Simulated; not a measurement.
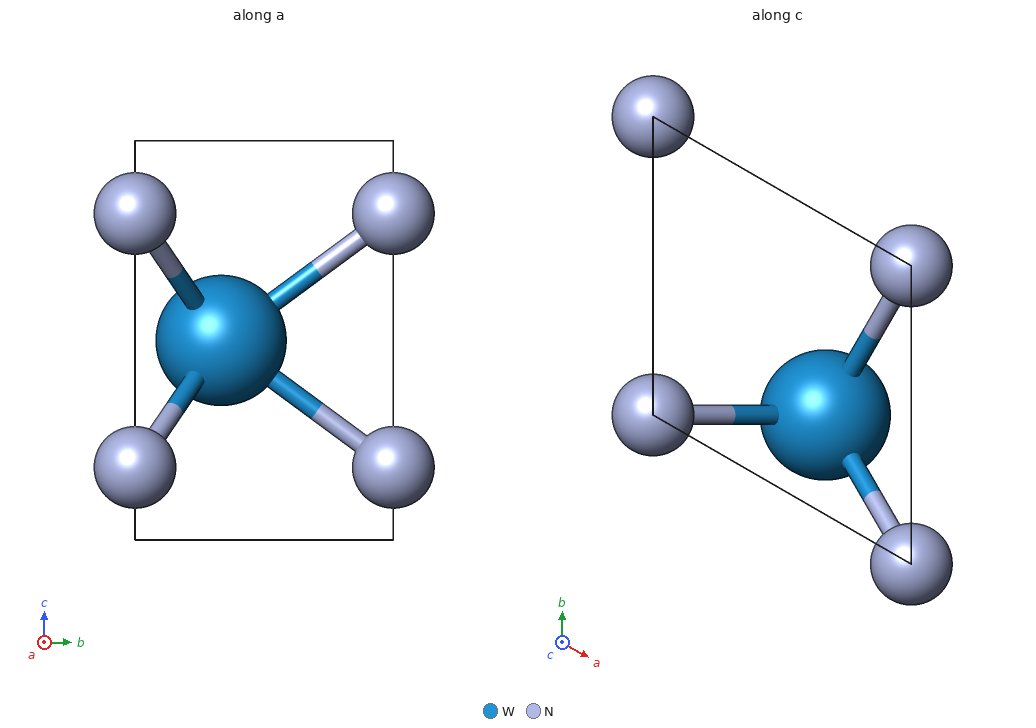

View along the a axis and along the c axis, drawn as a ball-and-stick model. The lines enclose the conventional unit cell; boundary atoms appear with their images.

WN$_{2}$, space group P-6m2 (No. 187), a = 2.91 Å, b = 2.91 Å, c = 3.89 Å, α = 90.00°, β = 90.00°, γ = 120.00°.

Level of theory and settings: unnamed code, DFT, PBE, plane waves, PAW, a kinetic-energy cutoff of 420 eV, a 12×12×6 sampling of the Brillouin zone, Fermi-Dirac smearing of 0.02 eV, no spin polarisation.

What does the calculation say: metal or gapped?

A semiconductor at this level, with a gap of 1.12 eV, indirect; the smallest direct gap is 1.41 eV.

State the hydrostatic pressure.

The computed pressure is 5.9 GPa (compressed: it would expand). The stress isn't hydrostatic: its largest component is 6.9 GPa in size.

The model was built from a structure listed in the Materials Project. Earlier steps of the study may have refined or changed the cell and positions. It was run through an electronic-structure code as a DFT input.

At this level of theory the cell isn't at rest (compressed, at 6 GPa), so its distances can differ from those at equilibrium, the more so the softer the solid.

Time and hardware: the PBE band structure behind this (3 atoms in its input) took 1.4 s on 2 threads of Intel Xeon 6975P-C (Granite Rapids). The command was `dft run input.yaml --threads 2 --pin off --max-ram 2211MiB --backend cpu --events-out ev --progress --plain --runs-dir out`. The host was shared, and the program was a development build.
